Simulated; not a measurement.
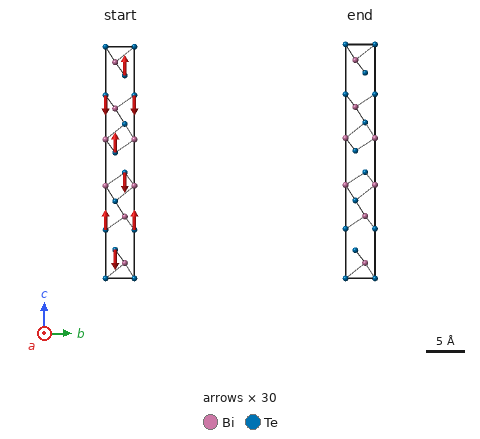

The structure of crystalline Bi₂Te₃ (set up in R-3m) before (left) and after (right) a relaxation, at one scale. The red arrows give the displacements (the part carried along by the change of the cell is left out), magnified 30 times.

Style: ball-and-stick. Shown: the conventional cell (3 times the calculation's cell), along the a axis. Lengths and directions refer to the drawn axes.

The calculation used DFT r2SCAN, scalar-relativistic, plane waves, PAW.

Input
```yaml
crystal:
  lattice:
    - [2.1930005584, 1.2661294627, 10.16567]
    - [-2.1930005584, 1.2661294627, 10.16567]
    - [0.0, -2.5322589254, 10.16567]
  atoms:
    - { symbol: Bi, position: [0.4, 0.4, 0.4] }
    - { symbol: Bi, position: [0.6, 0.6, 0.6] }
    - { symbol: Te, position: [0.0, 0.0, 0.0] }
    - { symbol: Te, position: [0.2095, 0.2095, 0.2095] }
    - { symbol: Te, position: [0.7905, 0.7905, 0.7905] }
basis:
  ecutwfc: 500
kpoints:
  mp_grid: { grid: [12, 12, 12] }
hamiltonian:
  xc: r2scan
scf:
  occupations: { method: gaussian, width: 0.02 }
output:
  forces: true
  stress: true
  eigenvalues: true
relax:
  adjacent_minimum: "off"
  f_tol: 0.005
  max_steps: 80
  cell: { stress_tol: 0.05 }
```

Command:
```bash
dft run input.yaml --threads 1 --pin off --max-ram 2560MiB --backend cpu --events-out ev --progress --plain --runs-dir out
```

What changed between the two?

The run was cut off at its time limit before it had confirmed the relaxation, so the last structure need not be the relaxed one. After 1 geometry step the energy has fallen by 10.5 meV per atom. The largest force component goes from 0.29 to 0.12 eV/Å. Pressure: 1.28 GPa at the start and −0.26 GPa at the end. The largest moves relative to the cell, 0.090 Å, are those of Te4 and Te5. Te4 goes along +c. Largest moves by element: Te 0.090 Å, Bi 0.004 Å. The drawn cell changes as follows: a = b 4.386 → 4.474 Å (+2.0 %), c 30.497 → 30.799 Å (+1.0 %); the volume changes by +5.1 %. Near-neighbour distances that change, for instance: Bi1–Te3 3.247 → 3.297 Å, Bi1–Te5 3.074 → 3.079 Å. Bond angles that change, for instance: Te4–Bi2–Te4 91.0° → 93.2°, Bi2–Te4–Bi2 91.0° → 93.2°. The space group stays R-3m (No. 166). Cost: 12 min on 1 thread of Intel(R) Xeon(R) Processor @ 2.50GHz (Skylake/Cascade Lake), on a shared host, peak memory 1.6 GiB.
